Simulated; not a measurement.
**SnO$_{2}$: phonon calculation (part 2 of 2)**

SnO$_{2}$ (Pbcn, 12 atoms in the cell); DFT LDA, scalar-relativistic, plane waves, PAW, no spin polarisation; cutoff 420 eV, 6×6×6 k-mesh, fixed occupations. The structure derives from a Materials Project entry. It belongs to a series of runs on one base structure; here: phonon dispersion, density of states and thermodynamics.

Geometry of the input (Å; fractional positions):
```
4.7034  0.0000  0.0000
0.0000  5.6950  0.0000
0.0000  0.0000  5.2042
Sn 0.5000  0.6673  0.7500
Sn 0.0000  0.8327  0.2500
Sn 0.5000  0.3327  0.2500
Sn 0.0000  0.1673  0.7500
O  0.7310  0.6049  0.0777
O  0.2310  0.8951  0.9223
O  0.7690  0.8951  0.5777
O  0.2690  0.6049  0.4223
O  0.7310  0.3951  0.5777
O  0.2310  0.1049  0.4223
O  0.7690  0.1049  0.0777
O  0.2690  0.3951  0.9223
```

### The program's output, continued
```
--- Phonons (Γ-DFPT): 6 representative perturbations + reference, on 112 of 216 k-points (Σ response iterations 21) ---
  k mesh reduced under 1 symmetry operation, with k and −k counted as one. Each operation leaves every solved perturbation unchanged. A smaller set is not considered because the run solves the response to a homogeneous field
  ASR residual: 7.480e-5 → 0.000e0 eV/Å²; symmetrization residual: 2.718e-6 eV/Å²
  ASR residual per site (eV/Å²): 7.48e-5 7.48e-5 7.48e-5 7.48e-5 5.59e-5 5.59e-5 5.59e-5 5.59e-5 5.59e-5 5.59e-5 5.59e-5 5.59e-5
  Γ frequencies (cm⁻¹): 0.00 0.00 0.00 138.77 147.15 160.25 164.45 191.71 192.99 198.04 217.53 221.32 255.92 274.06 283.92 300.33 302.16 309.30 334.35 384.27 417.06 445.92 493.97 504.68 513.25 514.60 517.66 543.28 557.81 590.13 632.07 646.64 661.32 664.41 706.58 734.55
  ε∞ (high-frequency dielectric tensor):
        4.593926     0.000000     0.000000
        0.000000     4.645130     0.000000
        0.000000     0.000000     4.750473
  ε⁰ (static dielectric tensor: ions relaxed, cell fixed):
       13.005659     0.000000     0.000000
        0.000000    12.144173     0.000000
        0.000000     0.000000    12.700129
  ε⁰ − ε∞ (ionic part):
        8.411733     0.000000     0.000000
        0.000000     7.499043     0.000000
        0.000000     0.000000     7.949656
  softest optical mode at Γ: 138.77 cm⁻¹; the repairs (sum rule, projections) moved no ω² at Γ by more than (1.75 cm⁻¹)²
  Born effective charges Z* (e; rows j = field, columns β = displacement):
    site 0:
         4.15732    0.00000   -0.20219
        -0.00000    4.31155    0.00000
        -0.05940    0.00000    4.40958
    site 1:
         4.15732    0.00000    0.20219
        -0.00000    4.31155    0.00000
         0.05940    0.00000    4.40958
    site 2:
         4.15732    0.00000   -0.20219
        -0.00000    4.31155    0.00000
        -0.05940    0.00000    4.40958
    site 3:
         4.15732    0.00000    0.20219
        -0.00000    4.31155    0.00000
         0.05940    0.00000    4.40958
    site 4:
        -2.07866   -0.55585   -0.46447
        -0.63600   -2.15578    0.00073
        -0.39811    0.11095   -2.20479
    site 5:
        -2.07866    0.55585    0.46447
         0.63600   -2.15578    0.00073
         0.39811    0.11095   -2.20479
    site 6:
        -2.07866   -0.55585    0.46447
        -0.63600   -2.15578   -0.00073
         0.39811   -0.11095   -2.20479
    site 7:
        -2.07866    0.55585   -0.46447
         0.63600   -2.15578   -0.00073
        -0.39811   -0.11095   -2.20479
    site 8:
        -2.07866    0.55585   -0.46447
         0.63600   -2.15578   -0.00073
        -0.39811   -0.11095   -2.20479
    site 9:
        -2.07866   -0.55585    0.46447
        -0.63600   -2.15578   -0.00073
         0.39811   -0.11095   -2.20479
    site 10:
        -2.07866    0.55585    0.46447
         0.63600   -2.15578    0.00073
         0.39811    0.11095   -2.20479
    site 11:
        -2.07866   -0.55585   -0.46447
        -0.63600   -2.15578    0.00073
        -0.39811    0.11095   -2.20479
  Z* charge neutrality: 1.136e-2 e pre-enforcement
  solved inside a basis spanned on kpoints, on 8×8×8 k-points, its susceptibility summed on 10×8×10: ε∞ is read to err by 2.0e-2, Z* by 2.6e-2 e (field_mesh: kpoints solves on kpoints); Z* is corrected for what the basis lacks
  optical modes at Γ without the LO–TO term, one row a degenerate level:
      ω (cm⁻¹)  modes    IR ((D/Å)²/amu)
        138.77      1             0.0000
        147.15      1             0.0000
        160.25      1             4.8753
        164.45      1             0.0000
        191.71      1             0.0000
        192.99      1             0.0007
        198.04      1             0.0000
        217.53      1            18.4499
        221.32      1             0.0000
        255.92      1             0.0000
        274.06      1            23.2389
        283.92      1             0.0000
        300.33      1             0.0000
        302.16      1             0.0000
        309.30      1             3.3468
        334.35      1             0.0000
        384.27      1             0.0000
        417.06      1            31.6388
        445.92      1             0.0000
        493.97      1             0.0000
        504.68      1             0.0000
        513.25      1            14.7828
        514.60      1            45.0340
        517.66      1             0.0000
        543.28      1            33.3062
        557.81      1             0.0000
        590.13      1            36.1327
        632.07      1             0.0000
        646.64      1             4.4571
        661.32      1             0.0000
        664.41      1             0.0000
        706.58      1             0.0000
        734.55      1             0.0000
  optical modes at Γ + LO–TO along q̂ = [1.0000, 0.0000, 0.0000]:
      ω (cm⁻¹)  modes    IR ((D/Å)²/amu)
        138.77      1             0.0000
        147.15      1             0.0000
        160.25      1             4.8753
        164.45      1             0.0000
        191.71      1             0.0000
        192.99      1             0.0000
        198.04      1             0.0000
        221.32      1             0.0000
        255.92      1             0.0000
        274.06      1            23.2389
        283.92      1             0.0000
        287.95      1             5.8057
        300.33      1             0.0000
        302.16      1             0.0000
        309.30      1             3.3468
        334.35      1             0.0000
        384.27      1             0.0000
        417.06      1            31.6388
        445.92      1             0.0000
        493.97      1             0.0000
        504.68      1             0.0000
        514.60      1            45.0340
        517.66      1             0.0000
        531.58      1             1.8392
        543.28      1            33.3062
        557.81      1             0.0000
        632.07      1             0.0000
        646.64      1             4.4571
        661.32      1             0.0000
        664.41      1             0.0000
        706.58      1             0.0000
        724.25      1            61.7211
        734.55      1             0.0000
  optical modes at Γ + LO–TO along q̂ = [0.0000, 1.0000, 0.0000]:
      ω (cm⁻¹)  modes    IR ((D/Å)²/amu)
        138.77      1             0.0000
        147.15      1             0.0000
        160.25      1             4.8753
        164.45      1             0.0000
        191.71      1             0.0000
        192.99      1             0.0007
        198.04      1             0.0000
        217.53      1            18.4499
        221.32      1             0.0000
        255.92      1             0.0000
        283.92      1             0.0000
        300.33      1             0.0000
        302.16      1             0.0000
        309.30      1             3.3468
        334.35      1             0.0000
        336.03      1             5.0484
        384.27      1             0.0000
        417.06      1            31.6388
        445.92      1             0.0000
        493.97      1             0.0000
        504.68      1             0.0000
        513.25      1            14.7828
        517.66      1             0.0000
        543.28      1            33.3062
        557.81      1             0.0000
        590.13      1            36.1327
        621.72      1            11.9084
        632.07      1             0.0000
        661.32      1             0.0000
        664.41      1             0.0000
        705.82      1            55.7732
        706.58      1             0.0000
        734.55      1             0.0000
  optical modes at Γ + LO–TO along q̂ = [0.0000, 0.0000, 1.0000]:
      ω (cm⁻¹)  modes    IR ((D/Å)²/amu)
        138.77      1             0.0000
        147.15      1             0.0000
        164.45      1             0.0000
        180.30      1             0.8970
        191.71      1             0.0000
        192.99      1             0.0007
        198.04      1             0.0000
        217.53      1            18.4499
        221.32      1             0.0000
        255.92      1             0.0000
        274.06      1            23.2389
        283.92      1             0.0000
        300.33      1             0.0000
        302.16      1             0.0000
        315.67      1             0.4408
        334.35      1             0.0000
        384.27      1             0.0000
        445.92      1             0.0000
        468.31      1             4.4816
        493.97      1             0.0000
        504.68      1             0.0000
        513.25      1            14.7828
        514.60      1            45.0340
        517.66      1             0.0000
        557.81      1             0.0000
        590.13      1            36.1327
        632.07      1             0.0000
        646.64      1             4.4571
        661.32      1             0.0000
        664.41      1             0.0000
        688.94      1            67.3477
        706.58      1             0.0000
        734.55      1             0.0000
--- Phonons (arbitrary-q DFPT): 8 irreducible q on the 2×2×2 mesh ---
  q = [0.0000, 0.0000, 0.0000] (star 1, of the zone-centre solve; hermiticity 1.88e-7, symmetrization 2.01e-8): -0.00 -0.00 -0.00 138.77 147.15 160.25 164.45 191.71 192.99 198.04 217.53 221.32 255.92 274.06 283.92 300.33 302.16 309.30 334.35 384.27 417.06 445.92 493.97 504.68 513.25 514.60 517.66 543.28 557.81 590.13 632.07 646.64 661.32 664.41 706.58 734.55
  q = [0.0000, 0.0000, -0.5000] (star 1, 6 solved perturbations in 576 linear systems a pass and spin channel, the states on 112 of 216 k-point pairs; hermiticity 6.55e-6, symmetrization 1.61e-6): 94.92 94.92 107.21 107.21 140.11 140.11 176.85 176.85 200.18 200.18 232.62 232.62 266.16 266.16 285.30 285.30 292.40 292.40 356.00 356.00 467.15 467.15 470.22 470.22 509.33 509.33 549.94 549.94 611.69 611.69 659.09 659.09 672.80 672.80 722.26 722.26
  q = [0.0000, -0.5000, 0.0000] (star 1, 6 solved perturbations in 576 linear systems a pass and spin channel, the states on 112 of 216 k-point pairs; hermiticity 8.19e-7, symmetrization 4.10e-7): 90.51 90.51 115.85 115.85 161.40 161.40 168.60 168.60 205.19 205.19 236.71 236.71 265.29 265.29 295.61 295.61 307.53 307.53 359.38 359.38 461.71 461.71 477.92 477.92 526.53 526.53 562.27 562.27 596.13 596.13 646.51 646.51 684.14 684.14 725.04 725.04
  q = [0.0000, -0.5000, -0.5000] (star 1, 6 solved perturbations in 576 linear systems a pass and spin channel, the states on 112 of 216 k-point pairs; hermiticity 8.20e-6, symmetrization 2.86e-6): 125.44 125.44 125.44 125.44 166.05 166.05 166.05 166.05 225.00 225.00 225.00 225.00 259.44 259.44 259.44 259.44 333.33 333.33 333.33 333.33 485.10 485.10 485.10 485.10 539.34 539.34 539.34 539.34 608.32 608.32 608.32 608.32 711.64 711.64 711.64 711.64
  q = [-0.5000, 0.0000, 0.0000] (star 1, 6 solved perturbations in 576 linear systems a pass and spin channel, the states on 112 of 216 k-point pairs; hermiticity 1.90e-5, symmetrization 9.51e-6): 118.13 118.13 128.44 128.44 166.06 166.06 174.65 174.65 207.69 207.69 209.59 209.59 261.71 261.71 262.38 262.38 328.58 328.58 349.67 349.67 437.40 437.40 497.39 497.39 503.03 503.03 547.69 547.69 577.09 577.09 614.43 614.43 710.44 710.44 735.54 735.54
  q = [-0.5000, 0.0000, -0.5000] (star 1, 6 solved perturbations in 576 linear systems a pass and spin channel, the states on 112 of 216 k-point pairs; hermiticity 2.28e-5, symmetrization 1.14e-5): 103.33 103.33 103.33 103.33 163.41 163.41 163.41 163.41 232.23 232.23 232.23 232.23 265.15 265.15 265.15 265.15 326.89 326.89 326.89 326.89 492.08 492.08 492.08 492.08 525.23 525.23 525.23 525.23 584.51 584.51 584.51 584.51 718.66 718.66 718.66 718.66
  q = [-0.5000, -0.5000, 0.0000] (star 1, 6 solved perturbations in 576 linear systems a pass and spin channel, the states on 112 of 216 k-point pairs; hermiticity 2.37e-5, symmetrization 1.19e-5): 84.49 84.49 136.94 136.94 151.36 151.36 193.26 193.26 205.16 205.16 211.06 211.06 264.44 264.44 292.41 292.41 304.51 304.51 368.60 368.60 459.02 459.02 482.58 482.58 530.98 530.98 535.34 535.34 570.03 570.03 638.86 638.86 691.84 691.84 734.44 734.44
  q = [-0.5000, -0.5000, -0.5000] (star 1, 6 solved perturbations in 576 linear systems a pass and spin channel, the states on 112 of 216 k-point pairs; hermiticity 2.16e-5, symmetrization 1.08e-5): 122.03 122.03 122.03 122.03 140.30 140.30 140.30 140.30 223.67 223.67 223.67 223.67 271.73 271.73 271.73 271.73 347.68 347.68 347.68 347.68 481.68 481.68 481.68 481.68 532.82 532.82 532.82 532.82 596.17 596.17 596.17 596.17 712.98 712.98 712.98 712.98
  sum rule: each row above includes the acoustic sum rule's correction from the zone centre's row sums; it moved no ω² by more than (1.09 cm⁻¹)²
  mesh force constants: q→R imaginary residual 0.00e0; ASR residual 7.480e-5 → 0.000e0 eV/Å²; symmetrization residual 3.553e-15 eV/Å²
  interpolated dispersion: 101 rows × 36 modes
  density of states and harmonic sums: on the 14×12×12 q-mesh, interpolated from the force constants of a 2×2×2 supercell (with the dipole–dipole term)
  largest difference from the sums on the solved wave vectors: F 8.07e-2 eV, S 1.13e-4 and C_V 3.18e-5 eV/K
  zero-point energy: 0.848727 eV/cell   skipped modes (ω ≤ 0): 3   left out of the sums: 4.13e-5 of the cell's modes: C_V's classical limit lies that fraction below 3 k_B per atom; for a crystal, a wire or a layer, F and S can be off by more, and a phonons.interpolated_qmesh denser along its periods is the remedy for the sampling
```

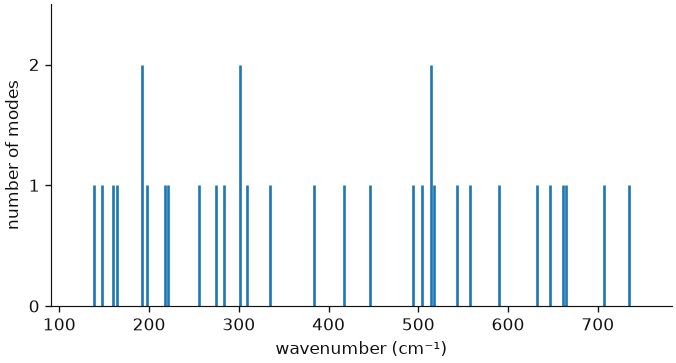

*Optical phonons at the zone centre (no LO–TO term); neighbouring modes closer than 3 cm⁻¹ are counted in one stick.*

33 modes from 139 to 735 cm⁻¹, none imaginary.

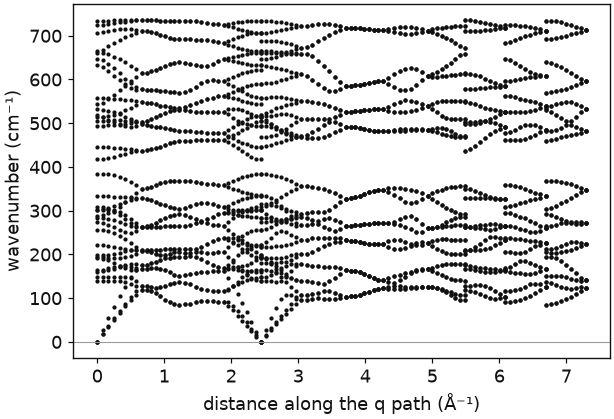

*Phonon frequencies along the path of the input (imaginary ones negative).*

The highest is 736 cm⁻¹; no branch is clearly imaginary on this path.

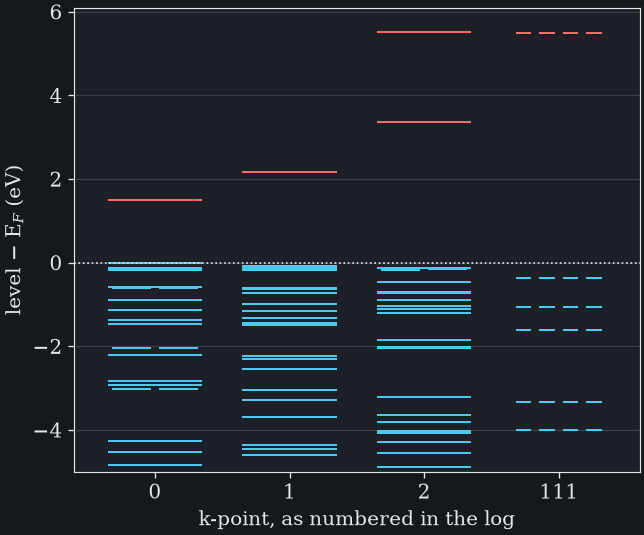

*Kohn–Sham levels near the Fermi level (dotted) at the few k-points that the log prints; levels within 0.02 eV of each other stand side by side.*

Among these points the highest filled and lowest empty levels are 1.50 eV apart, which is the gap on the mesh.

### Results in brief

| quantity | value |
| --- | --- |
| outcome | converged |
| space group (tolerance 0.01 Å) | Pbcn (60) |
| electrons treated | 104 |
| free energy | −27960.5810 eV |
| Fermi energy | 9.239 eV |
| gap on the k-point mesh | 1.50 eV |
| ε∞ (xx, yy, zz) | 4.59, 4.65, 4.75 |
| Born charges (mean of the diagonal) | all 4 Sn atoms (4.29 e); all 8 O atoms (−2.15 e) |
| wall time | 10 min (CPU time 38 min) |
| peak memory | 4.4 GiB |

### Remarks

Notes on the run: the k-point mesh is coarse for the field response.

Hardware: 4 threads of AMD EPYC 9R45 (Zen 5). The host was shared with other jobs. The program was a development build.
